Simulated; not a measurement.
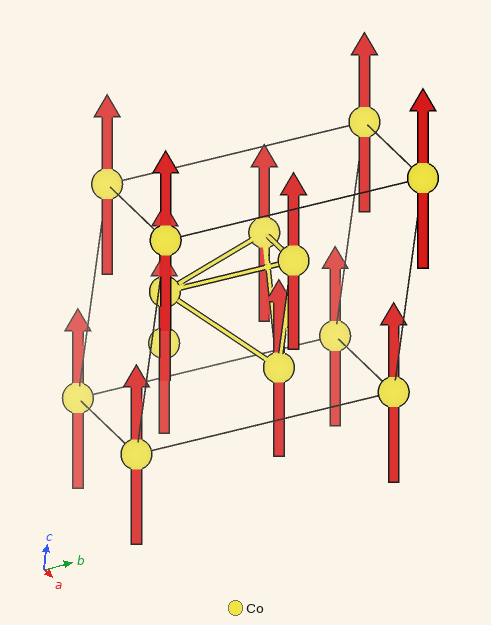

We look at a ball-and-stick model of the crystal slightly off an axis. Atoms at the boundary of the simulation cell (the box) are drawn once for each face, edge or corner they touch. Arrows are the site magnetic moments above 0.25 μB; longer means larger, and red and blue are up and down (without spin-orbit coupling the axis itself is arbitrary).

This is the state reached for Co. Setup: DFT PBE, scalar-relativistic, plane waves, PAW; wavefunction cutoff 420 eV, k-point mesh 10×10×10, Gaussian smearing of 0.1 eV, collinear spins.

Q: How are the moments ordered?

A: Ferromagnetic (within this cell). Site moments: 6 Co +1.8 to +1.9 μB. The net spin moment of the whole cell is 10.5 μB, including what lies between the atoms and on sites without an arrow.

It goes back to a structure listed in the Materials Project. The structure drawn was relaxed with DFT PBE, scalar-relativistic, plane waves, PAW.

The PBE cell relaxation behind this (6 atoms in its input) took 2.6 min of wall time on 2 threads of Arm Neoverse V1, with a peak memory of 0.63 GiB. The host was shared with other jobs. The program was a development build.
